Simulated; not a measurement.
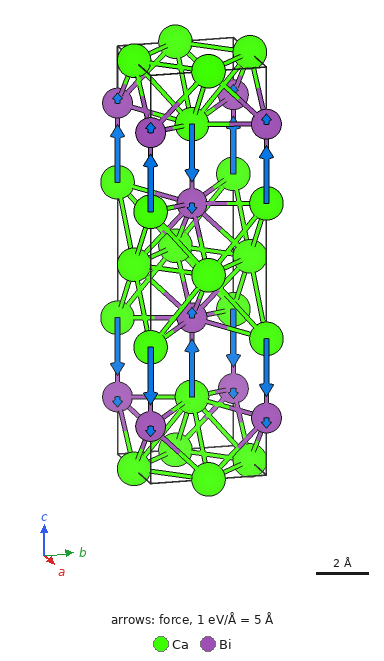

Starting geometry of crystalline Ca2Bi (set up in I4/mmm) with the computed forces as blue arrows. The picture is a ball-and-stick view of the conventional cell (2 times the calculation's cell), seen slightly off an axis. Lengths and directions refer to the drawn axes.

These are results of DFT PBE, scalar-relativistic, plane waves, PAW, not measurements. Settings: plane-wave cutoff 420 eV; k-point mesh 10 × 10 × 10; occupations gaussian; smearing width 0.1 eV; no spin polarisation; cell and atoms relaxed; force threshold 0.005 eV/Å; at most 80 steps.

Is this structure relaxed? If not, where do the atoms go?

Answer. It isn't relaxed: the largest force vector, on Ca atoms, is 0.48 eV/Å. The atoms end up moving mostly along the starting forces (cosine between the two patterns 0.97). The largest moves relative to the cell, 0.13 Å, are those of Ca atoms. By element the largest moves are Ca 0.13 Å, Bi 0.06 Å. The drawn cell changes as follows: a = b 4.720 → 4.863 Å (+3.0 %), c 16.540 → 17.031 Å (+3.0 %); the volume changes by +9.3 %. Near-neighbour distances that change, for instance: Ca–Ca 3.621 → 3.829 Å, Bi–Ca 3.365 → 3.496 Å, Ca–Ca 3.338 → 3.439 Å, Bi–Ca 3.306 → 3.365 Å. The space group stays I4/mmm (No. 139). Over 3 accepted moves (4 points after the start) the energy falls by 0.228 eV per cell of the calculation. The largest force component goes from 0.48 to 0.0017 eV/Å. Pressure: 3.33 GPa at the start and 0.00 GPa at the end. At 1 point the geometry stayed and the basis and grid were re-selected for the new cell (energy shift of 1.3 meV per cell of the calculation at most each time). The run took 56 s on 4 threads of Arm Neoverse V2, with other jobs on the host, peak memory 0.97 GiB.
